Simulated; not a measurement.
**Band-structure calculation, with input and output: SrHfO$_{3}$ (part 2 of 2)**

Continued. System: SrHfO$_{3}$ (Pm-3m, 5 atoms in the cell). Method: DFT, HSE06, plane waves, PAW, no spin polarisation; cutoff 420 eV, 4×4×4 k-mesh, fixed occupations. The structure derives from a Materials Project entry. The geometry comes from this level: r2SCAN.

Geometry of the input (Å; fractional positions):
```
4.1181  0.0000  0.0000
0.0000  4.1181  0.0000
0.0000  0.0000  4.1181
Sr 0.5000  0.5000  0.5000
Hf 0.0000  0.0000  0.0000
O  0.0000  0.5000  0.0000
O  0.0000  0.0000  0.5000
O  0.5000  0.0000  0.0000
```

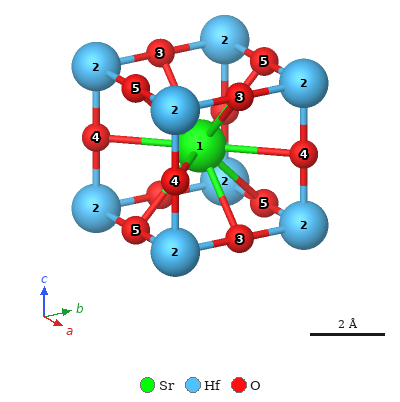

Fig. 1: The structure (ball-and-stick view of the cell of the calculation, seen at an oblique angle; atoms are numbered from 1 in the order of the input). An atom can appear more than once, as a periodic image.

```
hybrid outer 3: dexx = +1.932e-9 eV, tail = 1.60e-9 eV, Δε = 1.13e-4 eV (about 2.02e-5 eV left of the loop's levels), ΔF = 3.08e-29 eV/Å (tail 3.37e-29)
the search or the solves at the SCF's close seem to have found levels that the self-consistency loop had missed (the run counts 1). By its estimate they hold under 1e-12 electrons; where the run keeps them, the occupations were computed again with them
NSCF: frozen V_eff on 4 k-points
hybrid SCF converged: 3 outer / 14 inner (+2 warm-up), last move |dexx| = 1.93e-9 eV, tail = 1.60e-9 eV
Stability not checked: this state was not tested for a lower state beside it, because the functional holds exact exchange (a hybrid, or Hartree-Fock), whose exchange loop this test does not read (fock_operator; see scf.lower_state_search)
Free energy (F): -20979.483613 eV
Frozen-core exchange: fock
Harris-Foulkes:  -20979.483613 eV  (|F-HF|=1.75e-10)
Internal energy: -20979.483613 eV  (E = F + TS)
E sigma→0 (E₀):  -20979.483613 eV
Fermi energy:    9.902703 eV
--- Per-component energies (eV) ---
  E_band       = -249.567500
  E_kinetic    = 1193.793662
  E_local      = -8253.507575  (includes V_loc(G=0)·N_el)
  E_nonlocal   = -915.545427
  E_hartree    = 3636.049301
  E_xc         = -553.901234
  E_vxc        = -565.407336  (∫ρ·V_xc dr)
  E_exx        = -197.483573  (= α·E_x^exact, valence–valence)
  E_paw        = -10031.735889  (= ΣΔE_a)
  E_vpaw       = 1413.960398  (= ΣTr[D̂ρ^β])
  E_aug_tail   = 0.007418  (compensation charges beyond the density's cutoff)
  E_ewald      = -5857.860324
  E_core_change = 0.700027  (= ΣΔE_core)
  E_smearing   = -0.000000  (= −TS)
  E_closure    = -0.000000  (closes the sum)
  Σ components = -20979.483613   (vs F -20979.483613, Δ=0.00e0)
--- Forces (eV/Å), atoms counted from 1 ---
  atom   1  Sr    -0.00000000     0.00000000    -0.00000000
  atom   2  Hf     0.00000000     0.00000000    -0.00000000
  atom   3  O      0.00000000    -0.00000000    -0.00000000
  atom   4  O      0.00000000    -0.00000000    -0.00000000
  atom   5  O      0.00000000     0.00000000     0.00000000
  max |Σ_I F_I| component: 3.97e-29 eV/Å
--- Stress (GPa, compression-positive) ---
        0.158286       0.000000       0.000000
       -0.000000       0.158286       0.000000
        0.000000       0.000000       0.158286
  P = ⅓ Tr σ = 0.1583 GPa (1.583 kbar)
--- Band table (eV; the first three rows and the last of 10) ---
  k-point 0: bands = ["-52.4110", "-25.3283", "-19.8991", "-19.8991", "-19.8991", "-8.6533", "-7.9478", "-7.9478", "-6.0307", "-6.0307", "-6.0307", "-2.2345", "-2.2345", "-2.2345", "-2.1918", "-2.1918", "-2.1918", "-2.1844", "7.6888", "7.6888", "7.6888", "8.8493", "8.8493", "8.8493", "9.6100", "9.6100", "9.6100", "15.2603", "15.2603", "15.2603", "16.0938", "16.5210"]
  k-point 1: bands = ["-52.4105", "-25.3237", "-19.9984", "-19.8948", "-19.8948", "-8.6522", "-7.9350", "-7.5954", "-6.0183", "-6.0183", "-5.8422", "-2.2330", "-2.2330", "-2.1926", "-2.1876", "-2.1876", "-2.1854", "-2.1848", "6.7607", "7.6320", "7.6320", "8.2457", "8.3365", "8.3365", "8.5079", "9.4648", "9.4648", "15.5248", "16.6043", "16.6043", "17.1561", "17.3552"]
  k-point 2: bands = ["-52.4101", "-25.3191", "-20.0941", "-19.8906", "-19.8906", "-8.7498", "-7.9221", "-7.0733", "-6.0058", "-6.0058", "-5.6750", "-2.2319", "-2.2319", "-2.1934", "-2.1853", "-2.1829", "-2.1829", "-2.1099", "5.4424", "7.5903", "7.7204", "7.7204", "7.7318", "7.7318", "8.2058", "9.3849", "9.3849", "15.8689", "18.0819", "18.2431", "18.2917", "18.2917"]
  k-point 9: bands = ["-52.4082", "-25.2979", "-20.0811", "-20.0811", "-20.0811", "-7.0515", "-7.0515", "-7.0515", "-6.1959", "-6.1959", "-6.1959", "-2.1863", "-2.1759", "-2.1759", "-2.1759", "-2.0930", "-2.0930", "-2.0930", "5.0634", "5.6563", "5.6563", "6.1902", "6.1902", "6.1902", "9.9027", "9.9027", "9.9027", "17.7843", "17.7843", "17.7843", "20.0740", "20.0918"]
```

File bands.tsv
```
# k_distance	band_0	band_1	band_2	band_3	band_4	band_5	band_6	band_7	band_8	band_9	band_10	band_11	band_12	band_13	band_14	band_15	band_16	band_17	band_18	band_19	band_20	band_21	band_22	band_23	band_24	band_25	band_26	band_27	band_28	band_29	band_30	band_31
# fermi_ev = 9.902703
# lock_threshold_ev = 1e-6
# [0, 0, 0] at k_distance = 0.000000
# [0, 0.5, 0] at k_distance = 0.762882
# [0.5, 0.5, 0] at k_distance = 1.525763
# [0.5, 0.5, 0.5] at k_distance = 2.288645
# levels_relative_to = fermi_ev
# free_energy_ev = -20979.483613
# largest_residual_norms_ev = 9.780e-5 6.136e-5 3.553e-4 5.359e-4 3.729e-4 2.125e-4 2.470e-3 3.583e-4 4.592e-4 2.308e-4 2.193e-4 1.683e-3 1.481e-3 1.933e-3 2.600e-3 2.555e-3 1.538e-3 2.505e-3 1.483e-3 1.289e-3 1.291e-3 1.226e-3 1.231e-3 1.235e-3 1.643e-3 2.788e-3 1.334e-3 6.753e-4 6.759e-4 6.530e-4 1.410e-3 1.416e-3
0.000000	-62.313665	-35.230964	-29.801804	-29.801804	-29.801804	-18.556037	-17.850545	-17.850545	-15.933452	-15.933452	-15.933452	-12.137224	-12.137224	-12.137224	-12.094457	-12.094457	-12.094457	-12.087106	-2.213927	-2.213927	-2.213927	-1.053403	-1.053403	-1.053403	-0.292669	-0.292669	-0.292669	5.357634	5.357634	5.357634	6.191145	6.618308
0.762882	-62.312779	-35.221827	-29.996763	-29.793288	-29.793288	-18.652515	-17.824767	-16.976019	-15.908550	-15.908550	-15.577686	-12.134630	-12.134630	-12.096073	-12.087957	-12.085611	-12.085611	-12.012622	-4.460339	-2.312372	-2.182338	-2.182338	-2.170943	-2.170943	-1.696882	-0.517828	-0.517828	5.966185	8.179173	8.340348	8.389002	8.389002
1.525763	-62.311849	-35.210102	-29.993953	-29.993953	-29.784924	-18.077790	-17.288777	-17.288777	-15.873671	-15.663555	-15.663555	-12.129097	-12.086996	-12.086996	-12.086897	-12.078050	-11.993688	-11.993688	-4.689849	-4.410771	-4.262905	-2.549854	-2.549854	-1.511205	-1.511205	-1.057156	-0.069165	8.296994	8.296994	8.473623	8.786390	10.202560
2.288645	-62.310939	-35.200584	-29.983834	-29.983834	-29.983834	-16.954251	-16.954251	-16.954251	-16.098569	-16.098569	-16.098569	-12.089044	-12.078621	-12.078621	-12.078621	-11.995663	-11.995663	-11.995663	-4.839338	-4.246426	-4.246426	-3.712466	-3.712466	-3.712466	0.000000	0.000000	0.000000	7.881613	7.881613	7.881613	10.171249	10.189115
```

File rho_z.tsv
```
# z_ang	rho[e/angstrom^3]
# format = dft-planar-average/11
# lattice	4.118060914	0.000000000	0.000000000
# lattice	0.000000000	4.118060914	0.000000000
# lattice	0.000000000	0.000000000	4.118060914
# sites	5
# site	38	2.059030457	2.059030457	2.059030457
# site	72	0.000000000	0.000000000	0.000000000
# site	8	0.000000000	2.059030457	0.000000000
# site	8	0.000000000	0.000000000	2.059030457
# site	8	2.059030457	0.000000000	0.000000000
0.000000	2.413473e0
0.137269	2.240122e0
0.274537	1.791523e0
0.411806	1.240839e0
0.549075	7.630477e-1
0.686343	4.418460e-1
0.823612	2.650120e-1
0.960881	1.884637e-1
1.098150	1.773686e-1
1.235418	2.145610e-1
1.372687	2.942444e-1
1.509956	4.102864e-1
1.647224	5.469726e-1
1.784493	6.723826e-1
1.921762	7.544109e-1
2.059030	7.816291e-1
2.196299	7.544109e-1
2.333568	6.723826e-1
2.470837	5.469726e-1
2.608105	4.102864e-1
2.745374	2.942444e-1
2.882643	2.145610e-1
3.019911	1.773686e-1
3.157180	1.884637e-1
3.294449	2.650120e-1
3.431717	4.418460e-1
3.568986	7.630477e-1
3.706255	1.240839e0
3.843524	1.791523e0
3.980792	2.240122e0
```

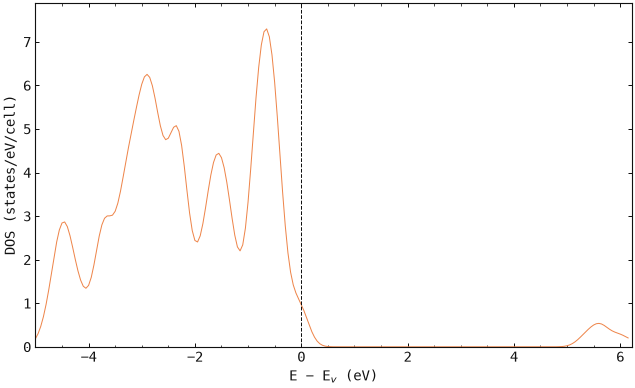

Fig. 2: Density of states (the curve is built from the levels of the k mesh with Gaussians 0.4 eV wide, which also blur the band edges), with energies from the valence-band top. There is a gap of 5.36 eV on the k-point mesh. Small ripples come from the finite k-point mesh.

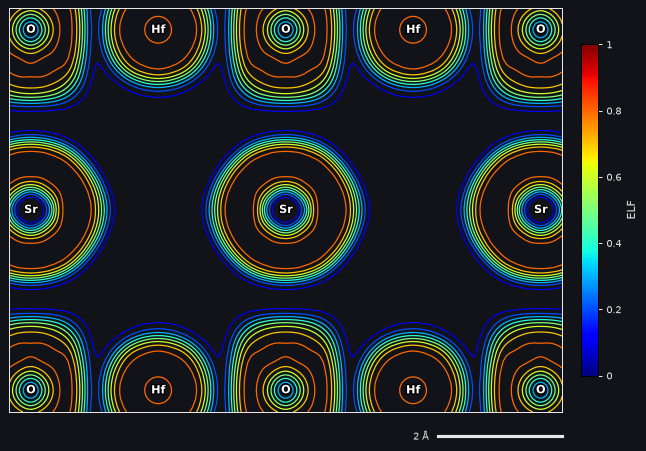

Fig. 3: ELF on the (110) plane of the conventional cell. Atoms in the plane: Sr, Hf and O. Hf–O (2.06 Å): the ELF peaks at about 0.85 in the valence shell of O, 0.6 Å from its nucleus, and drops to about 0.15 between the two atoms. Sr–O (2.91 Å): the ELF is about 0.05 at the midpoint (a closed-shell, largely ionic contact). The strong features right at Sr and Hf lie inside the PAW spheres (semicore, d or f shells) and say nothing about bonding. In a PAW calculation such maps are meaningful between the atoms, not at the nuclei.

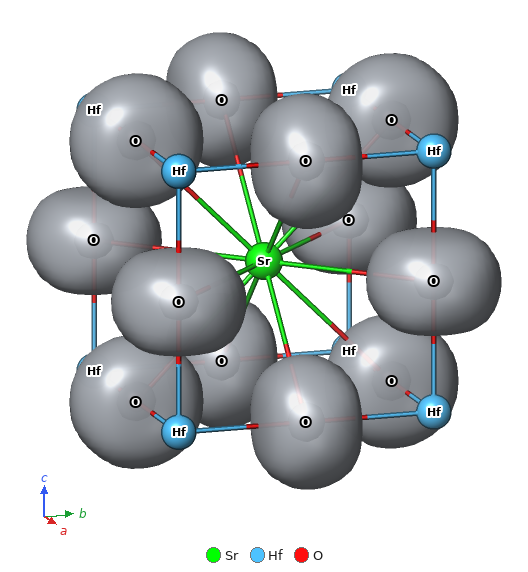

Fig. 4: Isosurface of the ELF at 0.6 (grey), seen slightly off an axis. Core shells and regions of very low density are left out. Sticks mark near contacts. The outline is the cell set on symmetry axes. Along the contacts the grid gives the following. Hf–O (2.06 Å): the ELF peaks at about 0.85 in the valence shell of O, 0.6 Å from its nucleus, and drops to about 0.15 between the two atoms.

Timing: the HSE06 single point behind this (5 atoms in its input) took 14 s (wall time) on 4 threads of AMD EPYC 9R45 (Zen 5), with a peak memory of 1.2 GiB. Launch command: `dft run input.yaml --threads 4 --pin off --max-ram 6451MiB --backend cpu --events-out ev --progress --plain --runs-dir out`. The host was shared, so the time is rough. The program was a development build.
